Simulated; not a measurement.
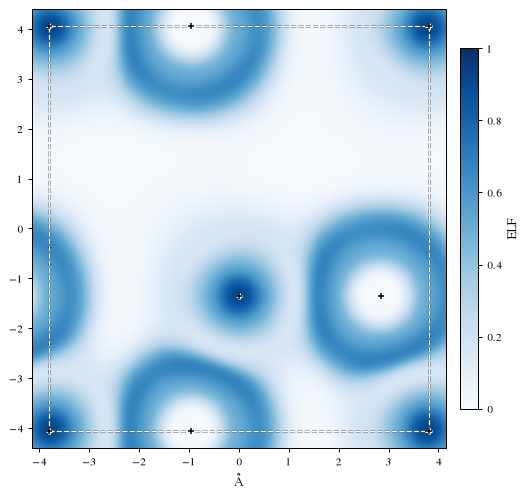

The electron localisation function on a plane through atoms (crosses mark nuclei in the plane).

Method: DFT, PBE, PAW with the program's default frozen-core files, scalar-relativistic.

Candidates:
A. GaAs, a = 5.69 Å, b = 5.69 Å, c = 5.69 Å, α = 90.00°, β = 90.00°, γ = 90.00°. Space group F-43m.
B. Ge, a = 4.00 Å, b = 4.00 Å, c = 6.73 Å, α = 90.00°, β = 90.00°, γ = 120.00°. Space group P6₃/mmc; a structure from a database of computed crystals, not necessarily the ambient phase; changed on purpose from its base cell (zz strain of +2 %, PAW files).
C. CdTe, a = 4.68 Å, b = 4.68 Å, c = 7.60 Å, α = 90.00°, β = 90.00°, γ = 120.00°. Space group P6₃mc; a structure from a database of computed crystals, not necessarily the ambient phase; changed on purpose from its base cell (equal xx and yy strain of +1 %, PAW files).

**Which candidate gave the map?**

Candidate C: CdTe on the (110) plane of the conventional cell, which holds Cd and Te. Cd–Te (2.85 Å): the ELF is about 0.50 at the midpoint and 0.15 at its lowest between the atoms.

Time and hardware: 3 timed runs behind this (inputs of 2 to 4 atoms) took 3.8 to 12 s of wall time each, on one thread of Intel Xeon 6975P-C (Granite Rapids). The hosts were shared with other jobs. The program was a development build.
